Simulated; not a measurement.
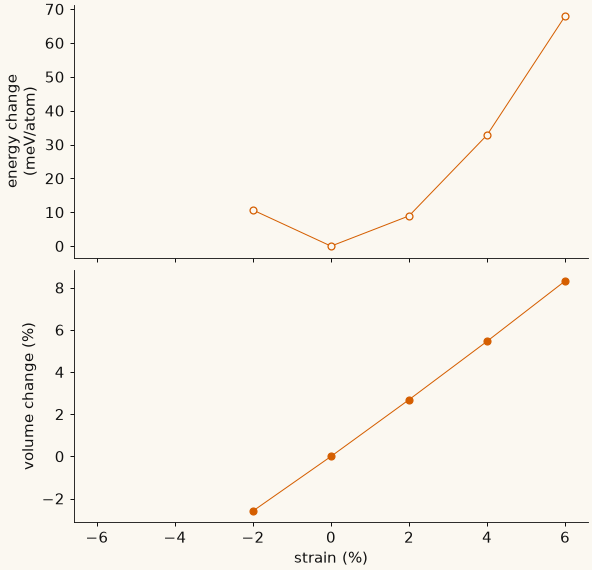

Plotted: energy change and volume change against strain for NiO, space group Fm-3m (No. 225).

Cell as given: a = 2.962 Å, b = 2.962 Å, c = 4.189 Å, α = 90.00°, β = 90.00°, γ = 90.00°; 4 atoms.

How it was computed, with an electronic-structure code: energy, stress and cell of a relaxed crystal along a series of strains, atoms and what the cell freedom names relaxed within the symmetry; plane waves with PAW datasets, Γ-centred k mesh; energies extrapolated to zero smearing. Level: r2SCAN, collinear spin. The state reached is ferromagnetic.

wave cutoff 500 eV; k mesh 10×10×8; occupations Gaussian; smearing width 0.02 eV; strain kind biaxial in the ab plane; cell freedom length and tilt of c free.

The points at strain −6 % and −4 % are left out of the plot. What values does the calculation give there?

| strain (%) | energy change (meV/atom) | volume change (%) |
| --- | --- | --- |
| −6 | 112 | −7.06 |
| −4 | 47 | −5.08 |

Limits of the calculation: a crossing between the sampled k points may be missed; another magnetic order may lie lower; narrow smearing for a metal; state may not be the lowest.

Wall-clock times with 4 atoms in the input: r2SCAN single point, 2 min on one thread of Intel Xeon Platinum 8259CL (Skylake/Cascade Lake); r2SCAN cell relaxation (6 runs), 1.8 to 4.4 min each on one thread of virtual AMD Turin (Zen 5). Each time covers all that its run computed. The hosts were shared, and the program was a development build.
